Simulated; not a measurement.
**HfS₂: geometry relaxation (part 1 of 2)**

System: HfS₂ (P-3m1, 3 atoms in the cell).
Method: DFT PBEsol, scalar-relativistic, plane waves, PAW, no spin polarisation.

The structure derives from a Materials Project entry. It belongs to a series of runs on one base structure; here: relaxed again at 25 GPa on a finer mesh. Figures and captions count atoms from 1; the log counts them from 0 in places.

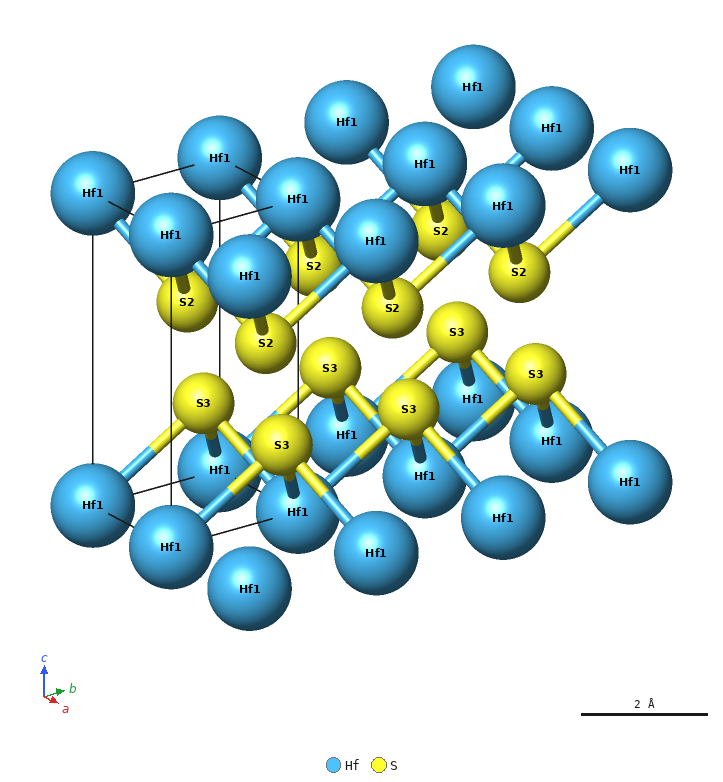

The input geometry (ball-and-stick view of the cell of the calculation, repeated 2 × 3 × 1, seen slightly off an axis; atoms are numbered from 1 in the order of the input). Near neighbours in the crystal (not all of them lie inside the picture): Hf has 6 S at 2.43 Å; S has 3 Hf at 2.43 Å.

The input
```yaml
crystal:
  lattice:
    - [3.3061634842, 0.0, 0.0]
    - [-1.6530817421, 2.8632215664, 0.0]
    - [0.0, 0.0, 5.104387128]
  atoms:
    - { symbol: Hf, position: [0.0, 0.0, 0.0] }
    - { symbol: S, position: [0.6666666667, 0.3333333333, 0.7041004399] }
    - { symbol: S, position: [0.3333333333, 0.6666666667, 0.2958995601] }
basis:
  ecutwfc: 420
kpoints:
  mp_grid: { grid: [12, 12, 8] }
hamiltonian:
  xc: pbesol
scf:
  occupations: { method: fermi_dirac, width: 0.15 }
output:
  forces: true
  stress: true
  eigenvalues: true
relax:
  adjacent_minimum: "off"
  f_tol: 0.001
  max_steps: 60
  cell: { stress_tol: 0.02, p_target: 25.0 }
```

Launch command:
```bash
dft run input.yaml --threads 1 --pin off --max-ram 3072MiB --backend cpu --events-out ev --progress --plain --runs-dir out
```

What the program printed
```
Engine: dft, aarch64-unknown-linux-gnu
Pseudopotentials: kind: paw
Pseudopotential: Hf, paw, valence charge 26, recommended cutoff 420 eV (normal), Hf.paw
Pseudopotential: S, paw, valence charge 6, recommended cutoff 420 eV (normal), S.paw
Functional definition: PBEsol
  exchange = pbesol_x
  correlation = pbesol_c
Crystal: 3 atoms, lattice volume = 48.320 Å³
Basis set: ecut = 420 eV, 953 PW (Γ), exchange–correlation on 48×48×72 points (8 copies of the dense FFT grid, shifted against one another)
Bands: 23, of which v1, the nominal top of the filled ones, is band 19 counted from 1 (18 counted from 0)
Symmetry: 12 space group operations
Space group: P-3m1 (ITA 164), of the structure as read, at distance tolerance 3.6e-5 Å
k-points: 131 of 1152
Non-local potential: Hf, projectors of the file, l = 0: 3, l = 1: 2, l = 2: 2, l = 3: 3
Non-local potential: S, projectors of the file, l = 0: 2, l = 1: 2, l = 2: 2
PAW form: soft (Blöchl's): semilocal exchange-correlation on the pseudo side does not see the compensation charge
PAW frozen core: Hf, regenerated for the run's functional, and the local potential with it (the file was generated under x = pbe(κ = 0.804, μ = 0.2195149727645171), c = pbe(β = 0.06672455060314922))
PAW frozen core: S, regenerated for the run's functional, and the local potential with it (the file was generated under x = pbe(κ = 0.804, μ = 0.2195149727645171), c = pbe(β = 0.06672455060314922))
PAW one-centre angular grid: Hf, 590 points (default); XC on 64 Gauss nodes
PAW one-centre angular grid: S, 110 points (default); XC on 64 Gauss nodes
Initial density: superposition of atomic densities (neutral atoms: chi_scale 0, normalization atom), corrected by the library's trained network
Initial wavefunctions: pseudopotential atomic-orbital guess
Functional: x = pbesol(κ = 0.804, μ = 0.12345679012345678), c = pbesol(β = 0.046)
SCF iter   1: F=—  HF=-17371.668062 eV  |F-HF|=—  |Δ(HF+E_count)|=         —  Δρ=6.67e-3  dr2=2.98e-2  ethr=1.77e-3  ⟨swp⟩=5.0  Hψ=12699  notcnv=0
preconditioner: auto → Kerker (q_TF=auto, 2.621 Å⁻¹)  [metal: Δε(μ)=0.060 eV  Ē_g=15.698 eV  σ=0.150 eV  W_gap=0.10  n_scr=22 (ndim 8)  ℏωp=32.1 eV  f_vac=0.001  D(μ)=0.49/eV (n_scr^D=2)]
SCF iter   2: F=—  HF=-17371.661456 eV  |F-HF|=—  |Δ(HF+E_count)|=   6.61e-3  Δρ=3.24e-3  dr2=6.27e-3  ethr=7.85e-5  ⟨swp⟩=1.4  Hψ=4122  notcnv=0
SCF iter   3: F=—  HF=-17371.660350 eV  |F-HF|=—  |Δ(HF+E_count)|=   1.11e-3  Δρ=6.29e-4  dr2=2.43e-4  ethr=1.65e-5  ⟨swp⟩=2.0  Hψ=4592  notcnv=0
SCF iter   4: F=—  HF=-17371.660319 eV  |F-HF|=—  |Δ(HF+E_count)|=   3.13e-5  Δρ=3.30e-4  dr2=6.30e-5  ethr=6.39e-7  ⟨swp⟩=2.0  Hψ=5280  notcnv=0
SCF iter   5: F=—  HF=-17371.660261 eV  |F-HF|=—  |Δ(HF+E_count)|=   5.81e-5  Δρ=1.34e-4  dr2=1.58e-5  ethr=1.66e-7  ⟨swp⟩=2.9  Hψ=6099  notcnv=0
SCF iter   6: F=—  HF=-17371.660261 eV  |F-HF|=—  |Δ(HF+E_count)|=   2.16e-7  Δρ=5.08e-5  dr2=2.95e-6  ethr=4.16e-8  ⟨swp⟩=2.0  Hψ=4654  notcnv=0
SCF iter   7: F=—  HF=-17371.660261 eV  |F-HF|=—  |Δ(HF+E_count)|=   6.77e-8  Δρ=1.29e-5  dr2=2.34e-7  ethr=7.76e-9  ⟨swp⟩=2.1  Hψ=3960  notcnv=0
SCF iter   8: F=-17371.660261 eV  HF=-17371.660261 eV  |F-HF|=2.80e-10  |Δ(HF+E_count)|=   1.47e-8  Δρ=2.23e-6  dr2=2.57e-9  ethr=2.63e-10  ⟨swp⟩=4.2  Hψ=10923  notcnv=0
SCF 1 converged in 8 iterations: F = -17371.660261 eV  dr2 = 2.57e-9
  greatest PAW one-centre occupation: 0.998 electrons in one spin orbital (limit 2), on the Hf atom at site 0 (counted from 0), in its partial waves of l = 0
relax step   1: F+E_penalty+E_count = -17371.66026096 eV  Δ(F+E_penalty+E_count) = +0.000e0 eV  max|allowed force component| = 7.644e-2 eV/Å  Δτ_max = 0.0000 Å  P = +24.539 GPa  Ω = 48.320 Å³  (8 SCF iters, dr2 threshold 1.00e-7 eV, accepted)
Crystal: 3 atoms, lattice volume = 47.828 Å³
Initial density: handed on by an earlier stage of this run
Initial wavefunctions: those handed on with the density
iter 1 solved again at ethr=3.06e-5 eV; its pass at ethr=3.10e-3 eV (dr2=1.16e-2 eV) is discarded
SCF iter   1: F=—  HF=-17371.586674 eV  |F-HF|=—  |Δ(HF+E_count)|=         —  Δρ=2.41e-3  dr2=1.12e-2  ethr=3.06e-5  ⟨swp⟩=2.2  Hψ=15839  notcnv=0
preconditioner: auto → Kerker (q_TF=auto, 2.626 Å⁻¹)  [metal: Δε(μ)=0.045 eV  Ē_g=15.749 eV  σ=0.150 eV  W_gap=0.07  n_scr=22 (ndim 8)  ℏωp=32.2 eV  f_vac=0.000  D(μ)=0.51/eV (n_scr^D=2)]
SCF iter   2: F=—  HF=-17371.585139 eV  |F-HF|=—  |Δ(HF+E_count)|=   1.54e-3  Δρ=1.11e-3  dr2=2.66e-3  ethr=2.95e-5  ⟨swp⟩=1.4  Hψ=3072  notcnv=0
SCF iter   3: F=—  HF=-17371.584631 eV  |F-HF|=—  |Δ(HF+E_count)|=   5.08e-4  Δρ=4.58e-4  dr2=3.74e-4  ethr=6.99e-6  ⟨swp⟩=2.0  Hψ=4632  notcnv=0
SCF iter   4: F=—  HF=-17371.584511 eV  |F-HF|=—  |Δ(HF+E_count)|=   1.20e-4  Δρ=2.89e-4  dr2=8.62e-5  ethr=9.83e-7  ⟨swp⟩=2.0  Hψ=4779  notcnv=0
SCF iter   5: F=—  HF=-17371.584477 eV  |F-HF|=—  |Δ(HF+E_count)|=   3.39e-5  Δρ=1.12e-4  dr2=6.64e-6  ethr=2.27e-7  ⟨swp⟩=2.1  Hψ=4046  notcnv=0
SCF iter   6: F=—  HF=-17371.584477 eV  |F-HF|=—  |Δ(HF+E_count)|=   4.06e-7  Δρ=3.31e-5  dr2=1.30e-6  ethr=1.75e-8  ⟨swp⟩=2.2  Hψ=5187  notcnv=0
SCF iter   7: F=-17371.584477 eV  HF=-17371.584477 eV  |F-HF|=4.27e-8  |Δ(HF+E_count)|=   4.19e-8  Δρ=8.69e-6  dr2=7.16e-8  ethr=7.89e-10  ⟨swp⟩=4.9  Hψ=12462  notcnv=0
SCF 2 converged in 7 iterations: F = -17371.584477 eV  dr2 = 7.16e-8
relax step   2: F+E_penalty+E_count = -17371.58447653 eV  Δ(F+E_penalty+E_count) = +7.578e-2 eV  max|allowed force component| = 1.758e-2 eV/Å  Δτ_max = 0.0109 Å  P = +25.426 GPa  Ω = 47.828 Å³  energy of the carried Pulay correction = +1.261e-4 eV  (7 SCF iters, dr2 threshold 3.00e-7 eV, accepted)
Crystal: 3 atoms, lattice volume = 48.017 Å³
iter 1 solved again at ethr=4.61e-6 eV; its pass at ethr=3.10e-3 eV (dr2=1.75e-3 eV) is discarded
SCF iter   1: F=—  HF=-17371.614806 eV  |F-HF|=—  |Δ(HF+E_count)|=         —  Δρ=9.30e-4  dr2=1.67e-3  ethr=4.61e-6  ⟨swp⟩=2.5  Hψ=15570  notcnv=0
preconditioner: auto → Kerker (q_TF=auto, 2.624 Å⁻¹)  [metal: Δε(μ)=0.044 eV  Ē_g=15.731 eV  σ=0.150 eV  W_gap=0.07  n_scr=22 (ndim 8)  ℏωp=32.2 eV  f_vac=0.000  D(μ)=0.48/eV (n_scr^D=2)]
SCF iter   2: F=—  HF=-17371.614580 eV  |F-HF|=—  |Δ(HF+E_count)|=   2.26e-4  Δρ=4.24e-4  dr2=3.93e-4  ethr=4.39e-6  ⟨swp⟩=1.4  Hψ=3068  notcnv=0
SCF iter   3: F=—  HF=-17371.614503 eV  |F-HF|=—  |Δ(HF+E_count)|=   7.68e-5  Δρ=1.76e-4  dr2=5.56e-5  ethr=1.03e-6  ⟨swp⟩=2.0  Hψ=4611  notcnv=0
SCF iter   4: F=—  HF=-17371.614462 eV  |F-HF|=—  |Δ(HF+E_count)|=   4.14e-5  Δρ=1.09e-4  dr2=1.29e-5  ethr=1.46e-7  ⟨swp⟩=2.1  Hψ=4818  notcnv=0
SCF iter   5: F=—  HF=-17371.614459 eV  |F-HF|=—  |Δ(HF+E_count)|=   2.51e-6  Δρ=4.29e-5  dr2=1.01e-6  ethr=3.38e-8  ⟨swp⟩=2.0  Hψ=3904  notcnv=0
SCF iter   6: F=-17371.614459 eV  HF=-17371.614459 eV  |F-HF|=1.40e-7  |Δ(HF+E_count)|=   6.24e-8  Δρ=1.28e-5  dr2=2.02e-7  ethr=7.89e-10  ⟨swp⟩=5.2  Hψ=13459  notcnv=0
SCF 3 converged in 6 iterations: F = -17371.614459 eV  dr2 = 2.02e-7
relax step   3: F+E_penalty+E_count = -17371.61445902 eV  Δ(F+E_penalty+E_count) = -2.998e-2 eV  max|allowed force component| = 3.699e-3 eV/Å  Δτ_max = 0.0031 Å  P = +24.995 GPa  Ω = 48.017 Å³  energy of the carried Pulay correction = +7.734e-5 eV  (6 SCF iters, dr2 threshold 3.00e-7 eV, accepted)
Crystal: 3 atoms, lattice volume = 48.022 Å³
iter 1 solved again at ethr=2.23e-9 eV; its pass at ethr=3.10e-3 eV (dr2=8.46e-7 eV) is discarded
SCF iter   1: F=—  HF=-17371.615258 eV  |F-HF|=—  |Δ(HF+E_count)|=         —  Δρ=3.26e-5  dr2=7.61e-7  ethr=2.23e-9  ⟨swp⟩=2.8  Hψ=16579  notcnv=0
preconditioner: auto → Kerker (q_TF=auto, 2.624 Å⁻¹)  [metal: Δε(μ)=0.042 eV  Ē_g=15.735 eV  σ=0.150 eV  W_gap=0.07  n_scr=22 (ndim 8)  ℏωp=32.2 eV  f_vac=0.000  D(μ)=0.49/eV (n_scr^D=2)]
SCF iter   2: F=—  HF=-17371.615235 eV  |F-HF|=—  |Δ(HF+E_count)|=   2.24e-5  Δρ=1.94e-5  dr2=2.98e-7  ethr=2.00e-9  ⟨swp⟩=1.0  Hψ=3013  notcnv=0
SCF iter   3: F=—  HF=-17371.615235 eV  |F-HF|=—  |Δ(HF+E_count)|=   2.52e-8  Δρ=6.68e-6  dr2=4.25e-8  ethr=7.84e-10  ⟨swp⟩=2.0  Hψ=4741  notcnv=0
SCF iter   4: F=—  HF=-17371.615235 eV  |F-HF|=—  |Δ(HF+E_count)|=   2.81e-8  Δρ=3.98e-6  dr2=1.16e-8  ethr=1.12e-10  ⟨swp⟩=2.0  Hψ=5397  notcnv=0
SCF iter   5: F=-17371.615235 eV  HF=-17371.615235 eV  |F-HF|=3.27e-10  |Δ(HF+E_count)|=  1.67e-10  Δρ=1.14e-6  dr2=4.94e-10  ethr=4.32e-12  ⟨swp⟩=3.0  Hψ=12699  notcnv=0
SCF 4 converged in 5 iterations: F = -17371.615235 eV  dr2 = 4.94e-10
relax step   4: F+E_penalty+E_count = -17371.61523538 eV  Δ(F+E_penalty+E_count) = -7.764e-4 eV  max|allowed force component| = 1.171e-3 eV/Å  Δτ_max = 0.0003 Å  P = +24.991 GPa  Ω = 48.022 Å³  energy of the carried Pulay correction = +7.606e-5 eV  (5 SCF iters, dr2 threshold 1.64e-9 eV, accepted)
Crystal: 3 atoms, lattice volume = 48.018 Å³
iter 1 solved again at ethr=1.01e-9 eV; its pass at ethr=3.10e-3 eV (dr2=3.85e-7 eV) is discarded
SCF iter   1: F=—  HF=-17371.614559 eV  |F-HF|=—  |Δ(HF+E_count)|=         —  Δρ=1.59e-5  dr2=3.67e-7  ethr=1.01e-9  ⟨swp⟩=2.1  Hψ=16119  notcnv=0
SCF iter   2: F=—  HF=-17371.614536 eV  |F-HF|=—  |Δ(HF+E_count)|=   2.23e-5  Δρ=9.00e-6  dr2=1.11e-7  ethr=9.66e-10  ⟨swp⟩=1.2  Hψ=3067  notcnv=0
SCF iter   3: F=—  HF=-17371.614536 eV  |F-HF|=—  |Δ(HF+E_count)|=   2.27e-8  Δρ=3.52e-6  dr2=1.88e-8  ethr=2.92e-10  ⟨swp⟩=2.0  Hψ=4712  notcnv=0
SCF iter   4: F=—  HF=-17371.614536 eV  |F-HF|=—  |Δ(HF+E_count)|=   8.18e-9  Δρ=1.92e-6  dr2=3.34e-9  ethr=4.96e-11  ⟨swp⟩=2.0  Hψ=5272  notcnv=0
SCF iter   5: F=-17371.614536 eV  HF=-17371.614536 eV  |F-HF|=6.91e-11  |Δ(HF+E_count)|=  4.11e-10  Δρ=8.11e-7  dr2=2.94e-10  ethr=4.02e-12  ⟨swp⟩=4.0  Hψ=10736  notcnv=0
SCF 5 converged in 5 iterations: F = -17371.614536 eV  dr2 = 2.94e-10
relax step   5: F+E_penalty+E_count = -17371.61453641 eV  Δ(F+E_penalty+E_count) = +6.990e-4 eV  max|allowed force component| = 4.546e-4 eV/Å  Δτ_max = 0.0001 Å  P = +25.004 GPa  Ω = 48.018 Å³  energy of the carried Pulay correction = +7.721e-5 eV  (5 SCF iters, dr2 threshold 1.53e-9 eV, accepted)
Initial wavefunctions: pseudopotential atomic-orbital guess (no wavefunctions were taken with the density)
iter 1 solved again at ethr=1.19e-7 eV; its pass at ethr=3.10e-3 eV (dr2=4.51e-5 eV) is discarded
```

The PBEsol cell relaxation behind this (3 atoms in its input) needed 47 s of wall time on one thread of Arm Neoverse V2, with a peak memory of 0.42 GiB. The host was shared, and the program was a development build.
